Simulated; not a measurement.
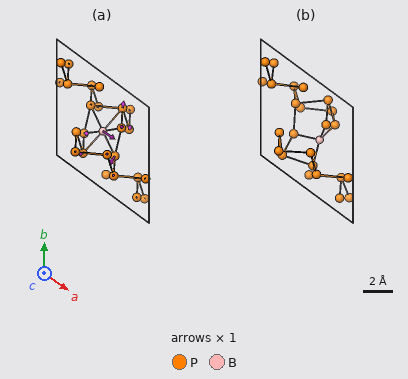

The structure of a defect cell of composition BP₂₄ before (left) and after (right) a relaxation, at one scale. The purple arrows give the displacements, at their true length.

The picture is a ball-and-stick view of the cell of the calculation (origin shifted), seen along the c axis.

Case: B interstitial, charge +0, atoms relaxed.

Theory: DFT PBE+D3(BJ), scalar-relativistic, plane waves, PAW.

The input:
```yaml
crystal:
  lattice:
    - [4.9837863878, -5.0957603402, -4.1668625431]
    - [-4.9837863878, 5.0957603402, -4.1668625431]
    - [4.9837863878, 5.0957603402, 4.1668625431]
  atoms:
    - { symbol: P, position: [0.2026180721, 0.429571066, 0.5602863272] }
    - { symbol: P, position: [0.7026180721, 0.929571066, 0.5602863272] }
    - { symbol: P, position: [0.8692847388, 0.429571066, 0.2269529939] }
    - { symbol: P, position: [0.5359514054, 0.429571066, 0.8936196606] }
    - { symbol: P, position: [0.0359514054, 0.929571066, 0.8936196606] }
    - { symbol: P, position: [0.3692847388, 0.929571066, 0.2269529939] }
    - { symbol: P, position: [0.3807152612, 0.1076682551, 0.0602863272] }
    - { symbol: P, position: [0.8807152612, 0.6076682551, 0.0602863272] }
    - { symbol: P, position: [0.0473819279, 0.1076682551, 0.7269529939] }
    - { symbol: P, position: [0.7140485946, 0.1076682551, 0.3936196606] }
    - { symbol: P, position: [0.2140485946, 0.6076682551, 0.3936196606] }
    - { symbol: P, position: [0.5473819279, 0.6076682551, 0.7269529939] }
    - { symbol: P, position: [0.6307152612, 0.070428934, 0.7730470061] }
    - { symbol: P, position: [0.1307152612, 0.570428934, 0.7730470061] }
    - { symbol: P, position: [0.2973819279, 0.070428934, 0.4397136728] }
    - { symbol: P, position: [0.9640485946, 0.070428934, 0.1063803394] }
    - { symbol: P, position: [0.4640485946, 0.570428934, 0.1063803394] }
    - { symbol: P, position: [0.7973819279, 0.570428934, 0.4397136728] }
    - { symbol: P, position: [0.4526180721, 0.3923317449, 0.2730470061] }
    - { symbol: P, position: [0.9526180721, 0.8923317449, 0.2730470061] }
    - { symbol: P, position: [0.1192847388, 0.3923317449, 0.9397136728] }
    - { symbol: P, position: [0.7859514054, 0.3923317449, 0.6063803394] }
    - { symbol: P, position: [0.2859514054, 0.8923317449, 0.6063803394] }
    - { symbol: P, position: [0.6192847388, 0.8923317449, 0.9397136728] }
    - { symbol: B, position: [0.7509495877, 0.746405853, 0.0005125626] }
basis:
  ecutwfc: 420
  xc_grid: 2
kpoints:
  mp_grid: { grid: [4, 4, 4], shift: [0.5, 0.5, 0.5] }
hamiltonian:
  xc: pbe
  dispersion: d3bj
scf:
  occupations: { method: gaussian, width: 0.1 }
output:
  forces: true
  stress: false
  eigenvalues: true
  write_density: true
  write_potential: true
  elf: true
  volumetric_format: npy
relax:
  adjacent_minimum: "off"
  f_tol: 0.02
  max_steps: 60
```

Launched with:
```bash
dft run input.yaml --threads 4 --pin off --max-ram 10240MiB --backend cpu --events-out ev --progress --plain --runs-dir out
```

Q: What changed between the two?

A: The energy falls by 2.656 eV per cell of the calculation in 20 accepted moves (22 points after the start). The largest force component goes from 1.6 to 0.012 eV/Å. The line search rejected the trial steps at points 9, 13 of the run, counted from 0. The atom that moves furthest is B25 (1.11 Å along +a). By element the largest moves are B 1.11 Å, P 0.82 Å. The cell doesn't change. Near-neighbour distances that change, for instance: P24–B25 2.040 → 3.026 Å, P17–B25 2.615 → 3.570 Å, P8–P20 2.250 → 3.155 Å, P4–B25 2.066 → 2.849 Å. New near contacts form: P5–B25 (2.62 → 1.97 Å). Among the angles between lasting bonds that change: P12–B25–P20 178.0° → 117.6°, P8–B25–P20 69.0° → 109.0°, P24–P12–B25 56.8° → 88.7°. The run took 16 min on 4 threads of Intel(R) Xeon(R) Platinum 8259CL CPU @ 2.50GHz (Skylake/Cascade Lake), on a shared host, peak memory 1.7 GiB.

Limits of the set-up: the periodic images lie only 8.3 Å apart, so the values are limited by the cell's size.
